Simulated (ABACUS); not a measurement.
This input was run:

INPUT:
```
INPUT_PARAMETERS
suffix              SiO2
calculation         nscf
basis_type          pw
pseudo_dir          ./
symmetry            -1
dft_functional      MGGA_X_R2SCAN+MGGA_C_R2SCAN
ecutwfc             97.0
pseudo_rcut         7
nspin               1
nbands              26
ks_solver           dav
smearing_method     fd
smearing_sigma      0.00367493
scf_thr             1e-08
scf_nmax            100
mixing_type         broyden
mixing_beta         0.7
mixing_tau          1
init_chg            file
pw_diag_thr         1e-07
out_band            1
kpar                4
```

STRU:
```
ATOMIC_SPECIES
Si 28.0850 Si_ONCV_PBE-1.2.upf
O 15.9990 O_ONCV_PBE-1.2.upf

LATTICE_CONSTANT
1.8897261246

LATTICE_VECTORS
4.2331690000 0.0000000000 0.0000000000
0.0000000000 4.2331690000 0.0000000000
0.0000000000 0.0000000000 2.6934950000

ATOMIC_POSITIONS
Direct

Si
0.0
2
0.0000000000 0.0000000000 0.0000000000 1 1 1
0.5000000000 0.5000000000 0.5000000000 1 1 1

O
0.0
4
0.8068390000 0.1931610000 0.5000000000 1 1 1
0.1931610000 0.8068390000 0.5000000000 1 1 1
0.3068390000 0.3068390000 0.0000000000 1 1 1
0.6931610000 0.6931610000 0.0000000000 1 1 1
```

KPT:
```
K_POINTS
12
Line
0.00000000 0.00000000 0.00000000 6 // G
0.00000000 0.50000000 0.00000000 6 // X
0.50000000 0.50000000 0.00000000 6 // M
0.00000000 0.00000000 0.00000000 6 // G
0.00000000 0.00000000 0.50000000 6 // Z
0.00000000 0.50000000 0.50000000 6 // R
0.50000000 0.50000000 0.50000000 6 // A
0.00000000 0.00000000 0.50000000 1 // Z
0.00000000 0.50000000 0.00000000 6 // X
0.00000000 0.50000000 0.50000000 1 // R
0.50000000 0.50000000 0.00000000 6 // M
0.50000000 0.50000000 0.50000000 1 // A
```

System: rutile-type SiO$_{2}$, space group P4_2/mnm, 6 atoms in the cell.

Method: r2SCAN, SG15 ONCV 1.2 PBE, no spin polarisation, no spin-orbit coupling, 1320 eV cutoff, Fermi-Dirac smearing of 0.05 eV (ABACUS).

Predict the main features of the band structure. The path is Γ–X–M–Γ–Z–R–A–Z|X–R|M–A.

The bands leave a gap. The gap along this path is 5.71 eV and direct: both edges lie at Γ. The top valence level at Γ is a single band, not degenerate (spin aside). The top valence band spans 2.6 eV and the lowest conduction band 3.9 eV. The direct gaps are 9.21 eV at A, 5.71 eV at Γ and 12.21 eV at Z.

The density is read from an earlier self-consistent run, whose mesh may be coarse. The potentials were made for another functional. LDA, GGA and most meta-GGA functionals understate gaps. The usual form of SiO2 is α-quartz.

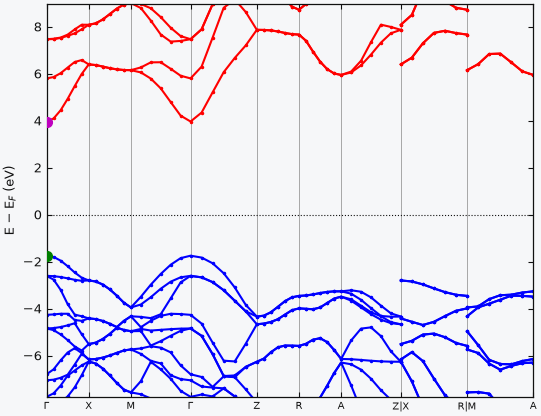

Band structure. Energies are counted from the Fermi level. The path has few k points, so lines between them are rough.

Timing: the ABACUS run behind this (6 atoms in its input, one SCF iteration) took 69 s on 4 MPI ranks of AMD EPYC 7R43 (Zen 3). Launch command: `OMP_NUM_THREADS=1 mpirun -np 4 abacus > log`. The host was shared with other jobs, which can slow a run.
